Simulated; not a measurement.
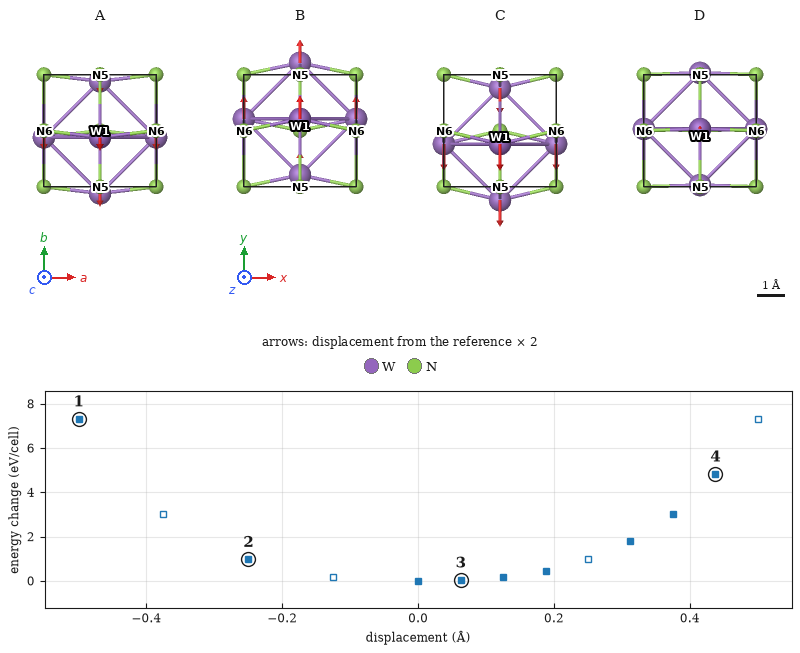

Energy scan for solid W$_{3}$N$_{4}$ (Pm-3m), in which the whole W sublattice is shifted rigidly, along Cartesian [0 1 0], all else fixed. The frames are shuffled; the numbered points of the plot belong to them. Hollow markers are points alike by symmetry, not computed again. Style: ball-and-stick. Shown: the cell of the calculation, along the c axis. Red arrows: displacements from the reference.

The calculation used an electronic-structure code, DFT PBEsol, scalar-relativistic, plane waves, PAW. Set-up: plane-wave cutoff 420 eV; k-point mesh 10 × 10 × 10; occupations gaussian; smearing width 0.15 eV; no spin polarisation. Energies (free energies at the smearing named) are counted from the relaxed crystal.

> Which frame belongs to which numbered point?

Point 1 is frame C (the displacement −0.50 Å, 7.32 eV/cell); 2 is frame A (the displacement −0.25 Å, 0.97 eV/cell); 3 is frame D (the displacement 0.0625 Å, 0.04 eV/cell); 4 is frame B (the displacement 0.4375 Å, 4.83 eV/cell). The lowest computed point lies at the displacement 0.00 Å (0.00 eV/cell). The end points stand at 7.32 eV/cell (−0.50 Å) and 7.32 eV/cell (0.50 Å). The well is symmetric. At the highest point the shortest interatomic distance is 1.59 Å, against 2.09 Å in the reference. The distortion takes the space group from Pm-3m to P4mm.

Run times: 9 of the runs behind this (PBEsol single point; inputs of 7 atoms) needed 3.6 to 18 s of wall time each (median 13 s), on 2 threads of Intel Xeon at 2.7 GHz. Launch command: `dft run input.yaml --threads 2 --pin off --max-ram 5120MiB --backend cpu --events-out ev --progress --plain --runs-dir out`. The hosts were shared with other jobs. The program was a development build.
